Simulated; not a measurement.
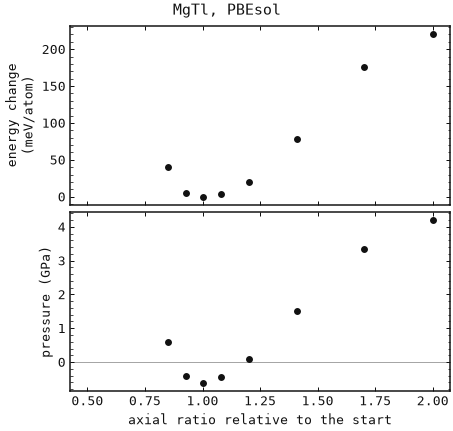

The figure shows the energy change and pressure against relative axial ratio for MgTl, space group Pm-3m (No. 221).

Structure:
```xyz
2
Lattice="3.6350 0.0000 0.0000 0.0000 3.6350 0.0000 0.0000 0.0000 3.6350" Properties=species:S:1:pos:R:3 pbc="T T T"
Mg    0.0000    0.0000    0.0000
Tl    1.8175    1.8175    1.8175
```

Computed with an electronic-structure code: deformation of a crystal at fixed volume, lengths along the axis scaled against those across it, fractional coordinates fixed, by plane-wave density functional theory with PAW datasets, free energies less that of the undisturbed cell, pressure positive in compression; scalar-relativistic. Level: PBEsol, no spin polarisation.

wave cutoff 420 eV; k mesh 14×14×14; occupations Gaussian; smearing width 0.15 eV; k shift (0, 0, 0) (mesh steps); start as given; path trigonal; axis direction (0.5774, 0.5774, 0.5774) (Cartesian unit vector).

The points at relative axial ratio 0.50, 0.60 and 0.71 are left out of the plot. What values does the calculation give there?

```csv
axial ratio relative to the start,energy change (meV/atom),pressure (GPa)
0.50,3562,49.6
0.60,1326,22.5
0.71,364,7.5
```

Limits of the calculation: reference crystal is not relaxed.

Run times: 11 of the runs behind this (PBEsol single point; inputs of 2 atoms) needed 4 to 14 s of wall time each (median 11 s), on one thread of Arm Neoverse V1. Launch command: `dft run input.yaml --threads 1 --pin off --max-ram 2560MiB --backend cpu --events-out ev --progress --plain --runs-dir out`. The hosts were shared, so the times are rough. The program was a development build.
